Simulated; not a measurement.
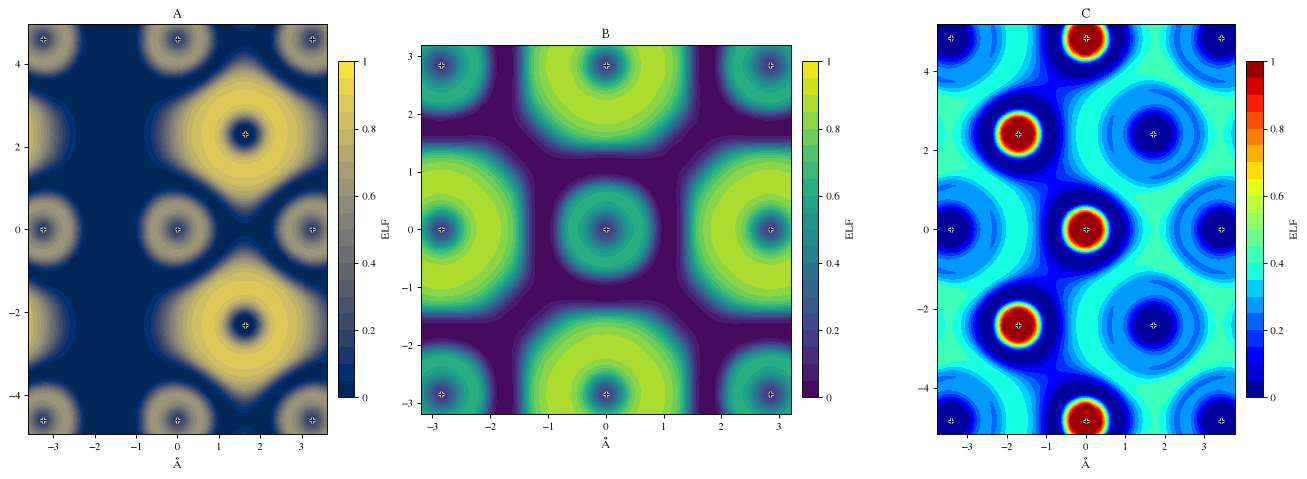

The ELF of 3 systems, each on a plane through atoms (crosses mark nuclei in the plane).

The calculation used DFT PBE, scalar-relativistic, plane waves, PAW.

System 1: NaCl, the (010) plane of the conventional cell. Space group Fm-3m.

```
CELL_PARAMETERS angstrom
5.69419 0.00000 0.00000
0.00000 5.69419 0.00000
0.00000 0.00000 5.69419
ATOMIC_POSITIONS crystal
Na 0.00000 0.00000 0.00000
Na 0.50000 0.50000 0.00000
Na 0.50000 0.00000 0.50000
Na 0.00000 0.50000 0.50000
Cl 0.50000 0.00000 0.00000
Cl 0.00000 0.50000 0.00000
Cl 0.00000 0.00000 0.50000
Cl 0.50000 0.50000 0.50000
```

System 2: LiIn, the (011) plane of the conventional cell. Space group Fd-3m; changed on purpose from its base cell (volume × 0.97).

```
Li In
1.0
     6.82931    0.00000    0.00000
     0.00000    6.82931    0.00000
     0.00000    0.00000    6.82931
Li In
8 8
Cartesian
  0.0000 0.0000 0.0000
  3.4147 3.4147 0.0000
  3.4147 0.0000 3.4147
  0.0000 3.4147 3.4147
  1.7073 1.7073 1.7073
  5.1220 5.1220 1.7073
  5.1220 1.7073 5.1220
  1.7073 5.1220 5.1220
  3.4147 0.0000 0.0000
  0.0000 3.4147 0.0000
  0.0000 0.0000 3.4147
  3.4147 3.4147 3.4147
  5.1220 1.7073 1.7073
  1.7073 5.1220 1.7073
  1.7073 1.7073 5.1220
  5.1220 5.1220 5.1220
```

System 3: Na$_{2}$S, the (011) plane of the conventional cell. Space group Fm-3m; changed on purpose from its base cell (volume × 0.97).

```
Na S
1.0
     6.50166    0.00000    0.00000
     0.00000    6.50166    0.00000
     0.00000    0.00000    6.50166
Na S
8 4
Direct
  0.25000 0.25000 0.25000
  0.75000 0.75000 0.25000
  0.75000 0.25000 0.75000
  0.25000 0.75000 0.75000
  0.75000 0.25000 0.25000
  0.25000 0.75000 0.25000
  0.25000 0.25000 0.75000
  0.75000 0.75000 0.75000
  0.00000 0.00000 0.00000
  0.50000 0.50000 0.00000
  0.50000 0.00000 0.50000
  0.00000 0.50000 0.50000
```

### Match each panel to its system.

Panel A is system 3, Na$_{2}$S: the plane holds Na and S. Na–S (2.82 Å): the ELF peaks at about 0.85 in the valence shell of S, 0.9 Å from its nucleus, and falls to about 0 next to Na: a largely ionic contact. Panel B is system 1, NaCl: the plane holds Na and Cl. Na–Cl (2.85 Å): the ELF peaks at about 0.85 in the valence shell of Cl, 0.8 Å from its nucleus, and falls to about 0 next to Na (a largely ionic contact). Panel C is system 2, LiIn: the plane holds Li and In. In–In (2.96 Å): the ELF is about 0.45 at the midpoint.

Wall-clock times: PBE cell relaxation (2 atoms), 4 s; PBE single point (2 runs, 3 to 4 atoms), 2.1 to 23 s each. They ran on one thread of AMD EPYC 7R43 (Zen 3) or Intel Xeon 6975P-C (Granite Rapids), where recorded. Launch command: `dft run input.yaml --threads 1 --pin off --max-ram 2560MiB --backend cpu --events-out ev --progress --plain --runs-dir out`. Each time covers all that its run computed. Some hosts were shared, so the times are rough. The program was a development build.
